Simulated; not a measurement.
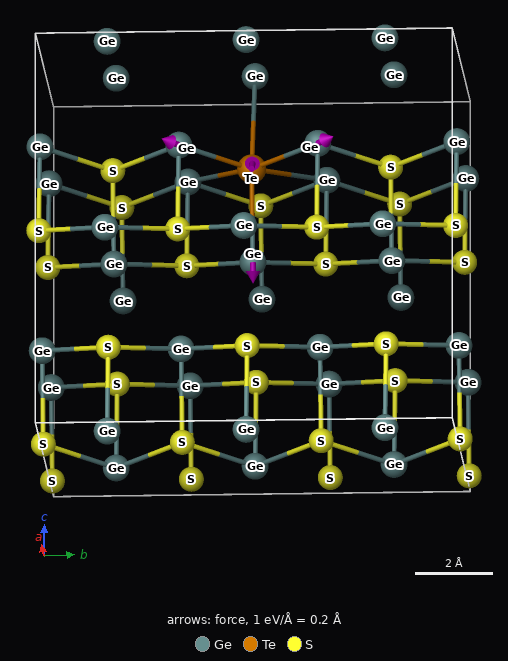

Starting geometry of a defect cell of composition Ge24TeS23 with the computed forces as purple arrows. Style: ball-and-stick. Shown: the cell of the calculation, reduced to other axes (origin shifted), from a free direction. Lengths and directions refer to the drawn axes.

Theory: DFT, PBE, plane-wave PAW, default files, scalar-relativistic. Settings: plane-wave cutoff 420 eV; k-point mesh 2 × 2 × 2; occupations fermi dirac; smearing width 0.01 eV; no spin polarisation; atoms relaxed in a fixed cell; force threshold 0.03 eV/Å; at most 40 steps.

### What follows when this structure is relaxed?

It isn't relaxed: the largest force vector, on the Te atom, is 3.55 eV/Å. The final displacements follow the starting forces only in part (cosine between the two patterns 0.81). The energy falls by 1.111 eV per cell of the calculation in 3 accepted moves (5 points after the start). Largest force component: 2.9 eV/Å at the start, 0.025 eV/Å at the end. The line search rejected the trial steps at points 2, 4 of the run, counted from 0. The atom that moves furthest is a Ge atom (0.24 Å along [−1 0 −1]). Largest moves by element: Ge 0.24 Å, Te 0.15 Å, S 0.11 Å. The cell stays as it was. Near-neighbour distances that change, for instance: Ge–Te 2.448 → 2.771 Å, Ge–Te 2.438 → 2.708 Å, Ge–Te 3.280 → 3.168 Å, Ge–Te 3.278 → 3.226 Å. Among the angles between lasting bonds that change: Te–Ge–S 96.8° → 90.8°, Ge–S–Ge 96.8° → 91.7°, Ge–S–Ge 105.5° → 101.7°.

The run behind this (48 atoms in its input) took 6.2 min (wall time) on 4 threads of Arm Neoverse V1. Command: `dft run input.yaml --threads 4 --pin off --max-ram 8192MiB --backend cpu --events-out ev --progress --plain --runs-dir out`. The host was shared, so the time is rough. The program was a development build.
